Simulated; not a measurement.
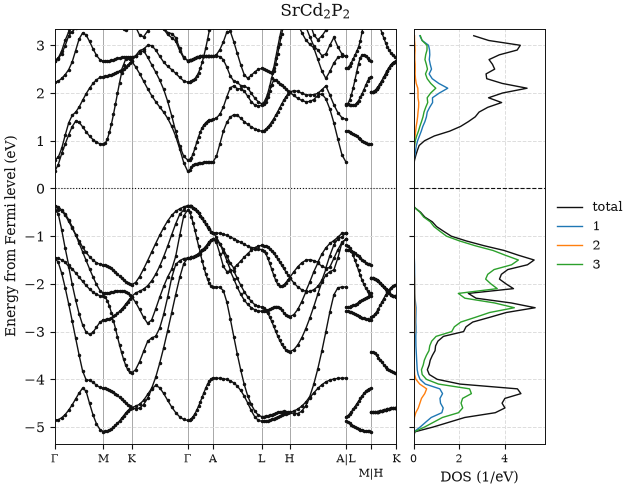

Band structure and density of states. Energies are counted from the Fermi level. The partial curves are projected on Löwdin-orthogonalised atomic shells; they sum to less than the total at higher energies, where shells without a projector contribute.

The material is SrCd2P2, space group P-3m1 (No. 164), 5 atoms in the cell.

Computed with an electronic-structure code: DFT PBE, scalar-relativistic, plane waves, PAW, no spin polarisation, 9×9×4 k mesh, 420 eV cutoff, Gaussian smearing of 0.02 eV.

Q: The numbered curves are projections. Which is which? The candidates: Cd 5s, P 3p, P 3s.

A: 1 is Cd 5s; 2 is P 3s; 3 is P 3p.

Q: Is there a gap? Give its size, its kind and where the band edges lie.

A: The material is gapped. The gap along this path is 0.71 eV and direct: both edges lie at Γ.

The PBE single point behind this (5 atoms in its input) took 87 s of wall time on one thread (processor not recorded). The program was a development build.
